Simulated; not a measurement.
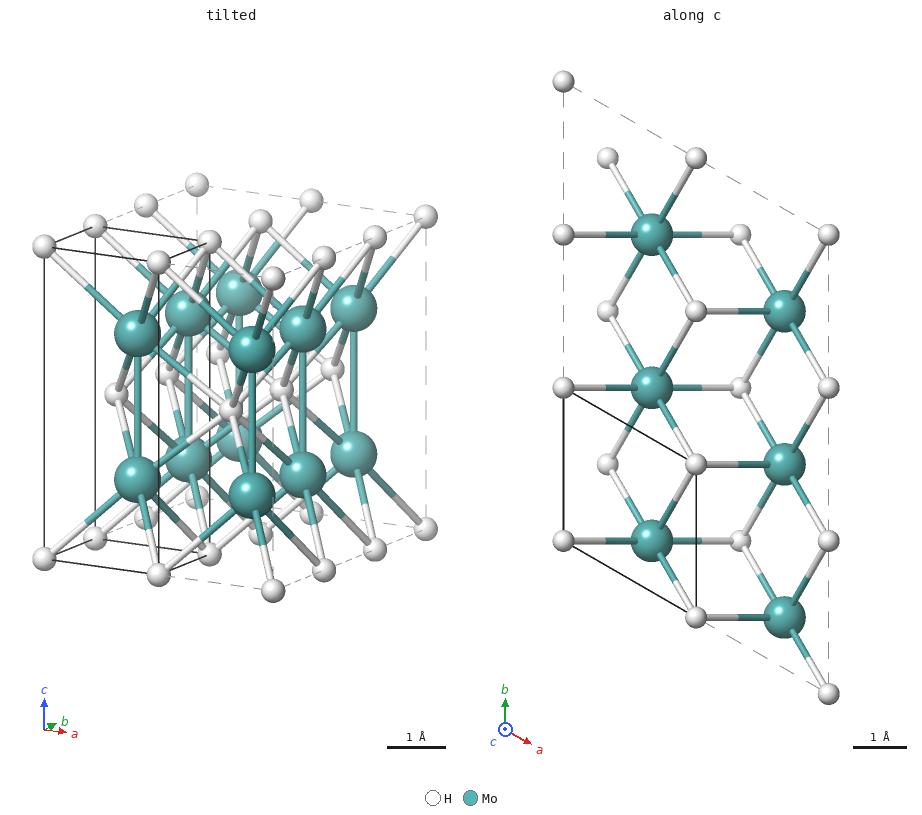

The figure gives a ball-and-stick picture of the atoms, viewed slightly off an axis and along the c axis. A 2×3×1 array of cells is drawn; the conventional unit cell has the solid edges.

Describe the crystal.

- The formula is MoH.
- The lattice is primitive hexagonal and the space group P-6m2 (No. 187).
- The cell holds 4 atoms (2 Mo, 2 H), Z = 2.
- Each H is bonded to six Mo in a distorted trigonal prismatic arrangement at about 2.1 to 2.2 Å. Each Mo has six H and one Mo (about 2.1 to 2.2 Å to H, 2.5 Å to Mo). Some metal-metal contacts may not be counted.
- The bonds build a three-dimensional framework.

Its origin is a structure listed in the Materials Project. The cell was then strained or its atoms displaced on purpose. A calculation with the program used it as input.

At this level of theory the cell isn't at rest (stretched, at -11 GPa), so its distances can differ from those at equilibrium, the more so the softer the solid.

Timing: the PBE single point behind this (4 atoms in its input) took 22 s of wall time on one thread (processor not recorded). Command: `dft run input.yaml --threads 1 --pin off --max-ram 1331MiB --backend cpu --events-out ev --progress --plain --runs-dir out`. The program was a development build.
